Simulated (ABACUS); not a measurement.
**Single-point calculation at one volume of an equation of state, with input and output: BN (part 2 of 2)**

BN (P6₃/mmc, 4 atoms in the cell); Kohn-Sham DFT of a periodic cell, PBE, PseudoDojo NC SR 0.4.1 PBE standard, no spin polarisation (ABACUS 3.10.1); cutoff 1142.88 eV, 12×12×4 k-mesh, fermi-dirac of 0.05 eV. The structure derives from an entry of the Crystallography Open Database. It belongs to a series of runs on one base structure; here: volume scaled by 1.06.

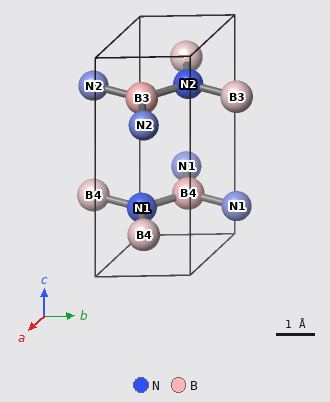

The structure (ball-and-stick view of the cell of the calculation, seen at an oblique angle; neighbours outside the cell are drawn fainter; atoms are numbered from 1 in the order of the input).

Output, continued
```
 PW ALGORITHM --------------- ION=   1  ELEC=   1--------------------------------

 Density error is 0.706718118409
                          Error Threshold = 0.01
----------------------------------------------------------
     Energy           Rydberg                 eV
----------------------------------------------------------
 E_KohnSham     -53.4258198801       -726.8955706904
 E_Harris       -49.1392690121       -668.5740541189
 E_Fermi        0.3420493396         4.6538200155
----------------------------------------------------------

 PW ALGORITHM --------------- ION=   1  ELEC=   2--------------------------------

 Density error is 0.214693029445
                          Error Threshold = 0.00441698824005
----------------------------------------------------------
     Energy           Rydberg                 eV
----------------------------------------------------------
 E_KohnSham     -53.5826514271       -729.0293733562
 E_Harris       -55.1204333650       -749.9519699935
 E_Fermi        0.4687696689         6.3779385461
----------------------------------------------------------

 PW ALGORITHM --------------- ION=   1  ELEC=   3--------------------------------

 Density error is 0.00643720599652
                          Error Threshold = 0.00134183143403
----------------------------------------------------------
     Energy           Rydberg                 eV
----------------------------------------------------------
 E_KohnSham     -53.6260065539       -729.6192501185
 E_Harris       -53.2271639816       -724.1927185301
 E_Fermi        0.4462072992         6.0709617578
----------------------------------------------------------

 PW ALGORITHM --------------- ION=   1  ELEC=   4--------------------------------

 Density error is 0.000434113800698
                          Error Threshold = 4.02325374782e-05
----------------------------------------------------------
     Energy           Rydberg                 eV
----------------------------------------------------------
 E_KohnSham     -53.6276350063       -729.6414063506
 E_Harris       -53.5948094322       -729.1947915018
 E_Fermi        0.4446693701         6.0500371593
----------------------------------------------------------

 PW ALGORITHM --------------- ION=   1  ELEC=   5--------------------------------

 Density error is 2.83344612219e-05
                          Error Threshold = 2.71321125436e-06
----------------------------------------------------------
     Energy           Rydberg                 eV
----------------------------------------------------------
 E_KohnSham     -53.6277426227       -729.6428705465
 E_Harris       -53.6173888612       -729.5020003943
 E_Fermi        0.4449563363         6.0539415353
----------------------------------------------------------

 PW ALGORITHM --------------- ION=   1  ELEC=   6--------------------------------

 Density error is 5.12918481382e-07
                          Error Threshold = 1.77090382637e-07
----------------------------------------------------------
     Energy           Rydberg                 eV
----------------------------------------------------------
 E_KohnSham     -53.6277478625       -729.6429418380
 E_Harris       -53.6306185073       -729.6819989635
 E_Fermi        0.4459124827         6.0669505741
----------------------------------------------------------

 PW ALGORITHM --------------- ION=   1  ELEC=   7--------------------------------

 Density error is 6.68662254997e-08
                          Error Threshold = 3.20574050864e-09
----------------------------------------------------------
     Energy           Rydberg                 eV
----------------------------------------------------------
 E_KohnSham     -53.6277480811       -729.6429448109
 E_Harris       -53.6261847256       -729.6216742692
 E_Fermi        0.4458235157         6.0657401159
----------------------------------------------------------

 PW ALGORITHM --------------- ION=   1  ELEC=   8--------------------------------

 Density error is 8.12917087548e-10
                          Error Threshold = 4.17913909373e-10
----------------------------------------------------------
     Energy           Rydberg                 eV
----------------------------------------------------------
 E_KohnSham     -53.6277480954       -729.6429450058
 E_KS(sigma->0) -53.6277480954       -729.6429450058
 E_Harris       -53.6277710529       -729.6432573585
 E_band         -3.2338618722        -43.9989480067
 E_one_elec     -16.9878373895       -231.1313851950
 E_Hartree      16.6102948626        225.9946555913
 E_xc           -17.2127359088       -234.1912865284
 E_Ewald        -36.0374696597       -490.3149288737
 E_entropy(-TS) 0.0000000000         0.0000000000
 E_descf        0.0000000000         0.0000000000
 E_exx          0.0000000000         0.0000000000
 E_Fermi        0.4458873067         6.0666080370
----------------------------------------------------------

 charge density convergence is achieved
 final etot is -729.64294501 eV
 EFERMI = 6.066608037 eV

 STATE ENERGY(eV) AND OCCUPATIONS    NSPIN == 1
 1/15 kpoint (Cartesian) = 0.0000 0.0000 0.0000 (3319 pws)
       1       -13.2201     0.00347222
       2       -12.9606     0.00347222
       3       -1.63797     0.00347222
       4       0.329667     0.00347222
       5        2.84619     0.00347222
       6        2.84619     0.00347222
       7        2.87969     0.00347222
       8        2.87969     0.00347222
       9        9.41082    3.11278e-32
      10        14.1500    2.13251e-73
      11        15.4577    9.34570e-85
      12        15.4577    9.34569e-85

 2/15 kpoint (Cartesian) = -0.032715 0.018888 0.0000 (3294 pws)
       1       -13.0895      0.0208333
       2       -12.8341      0.0208333
       3       -1.45889      0.0208333
       4       0.490325      0.0208333
       5        2.30135      0.0208333
       6        2.32967      0.0208333
       7        2.59888      0.0208333
       8        2.63616      0.0208333
       9        9.65912    1.30200e-33
      10        14.0549    8.57133e-72
      11        15.2160    7.05288e-82
      12        15.4616    5.18368e-84

 3/15 kpoint (Cartesian) = -0.065430 0.037776 0.0000 (3304 pws)
       1       -12.7050      0.0208333
       2       -12.4621      0.0208333
       3      -0.928557      0.0208333
       4       0.924212      0.0208333
       5       0.958284      0.0208333
       6       0.962146      0.0208333
       7        1.99593      0.0208333
       8        2.04054      0.0208333
       9        10.3004    3.50688e-39
      10        13.6611    2.25852e-68
      11        14.8000    2.89201e-78
      12        14.9110    3.14214e-79

 4/15 kpoint (Cartesian) = -0.098146 0.056664 0.0000 (3330 pws)
       1       -12.0935      0.0208333
       2       -11.8726      0.0208333
       3      -0.816945      0.0208333
       4      -0.763956      0.0208333
       5     -0.0721712      0.0208333
       6        1.29563      0.0208333
       7        1.34672      0.0208333
       8        1.70798      0.0208333
       9        11.2000    5.37504e-47
      10        12.7010    4.93368e-60
      11        13.1962    2.46609e-64
      12        14.3783    1.33146e-74

 5/15 kpoint (Cartesian) = -0.13086 0.075552 0.0000 (3332 pws)
       1       -11.3217      0.0208333
       2       -11.1365      0.0208333
       3       -2.54225      0.0208333
       4       -2.47078      0.0208333
       5       0.693104      0.0208333
       6       0.748633      0.0208333
       7        1.04583      0.0208333
       8        2.63367      0.0208333
       9        10.9458    8.68625e-45
      10        11.6608    5.34901e-51
      11        12.2287    6.24788e-56
      12        14.0362    1.24717e-71

 6/15 kpoint (Cartesian) = -0.16358 0.094441 0.0000 (3354 pws)
       1       -10.5578      0.0208333
       2       -10.4317      0.0208333
       3       -3.90682      0.0208333
       4       -3.83261      0.0208333
       5       0.297432      0.0208333
       6       0.355482      0.0208333
       7        2.24144      0.0208333
       8        3.49349      0.0208333
       9        9.23717    6.01970e-30
      10        10.3367    1.69594e-39
      11        13.0709    3.02164e-63
      12        13.8183    9.74371e-70

[... levels at 9 further k points ...]

------------------------------------------------------------------------------------------
 TOTAL-FORCE (eV/Angstrom)
------------------------------------------------------------------------------------------
                        N1         0.0000000000         0.0000000000         0.0000000000
                        N2         0.0000000000         0.0000000000         0.0000000000
                        B1         0.0000000000         0.0000000000         0.0000000000
                        B2         0.0000000000         0.0000000000         0.0000000000
------------------------------------------------------------------------------------------

----------------------------------------------------------------
 TOTAL-STRESS (KBAR)
----------------------------------------------------------------
      -139.5266588003         0.0000000032         0.0000000000
         0.0000000032      -139.5266587937         0.0000000000
         0.0000000000        -0.0000000000        22.1203031692
----------------------------------------------------------------
 TOTAL-PRESSURE: -85.644338 KBAR

 --------------------------------------------
 !FINAL_ETOT_IS -729.6429450058165003 eV
 --------------------------------------------
```

This output came from the following input.

Input file
```
INPUT_PARAMETERS
suffix              BN
calculation         scf
basis_type          pw
pseudo_dir          ./
symmetry            1
dft_functional      pbe
ecutwfc             84
pseudo_rcut         10
nspin               1
nbands              12
ks_solver           dav
smearing_method     fd
smearing_sigma      0.00367493
scf_thr             1e-08
scf_nmax            100
mixing_type         broyden
mixing_beta         0.7
cal_force           1
cal_stress          1
kpar                4
```

File STRU
```
ATOMIC_SPECIES
N 14.0070 N.upf
B 10.8100 B.upf

LATTICE_CONSTANT
1.8897261246

LATTICE_VECTORS
2.5472375375 0.0000000000 0.0000000000
-1.2736187687 2.2059724170 0.0000000000
0.0000000000 0.0000000000 6.7658448057

ATOMIC_POSITIONS
Direct

N
0.0
2
0.6666666667 0.3333333333 0.2500000000 1 1 1
0.3333333333 0.6666666667 0.7500000000 1 1 1

B
0.0
2
0.6666666667 0.3333333333 0.7500000000 1 1 1
0.3333333333 0.6666666667 0.2500000000 1 1 1
```

File KPT
```
K_POINTS
0
Gamma
12 12 4 0 0 0
```

Launch command:
```bash
OMP_NUM_THREADS=1 mpirun -np 4 abacus > log
```

Key numbers

| quantity | value |
| --- | --- |
| outcome | converged |
| space group (tolerance 0.01 Å) | P6₃/mmc (194) |
| electrons treated | 16 |
| free energy | −729.6429 eV |
| Fermi energy | 6.067 eV |
| gap on the k-point mesh | 4.25 eV |
| pressure | −8.56 GPa |
| largest force (length of the vector) | under 0.001 eV/Å |
| hardware | 4 threads of Intel Xeon (Sapphire Rapids), 16 GiB of memory available, shared host |
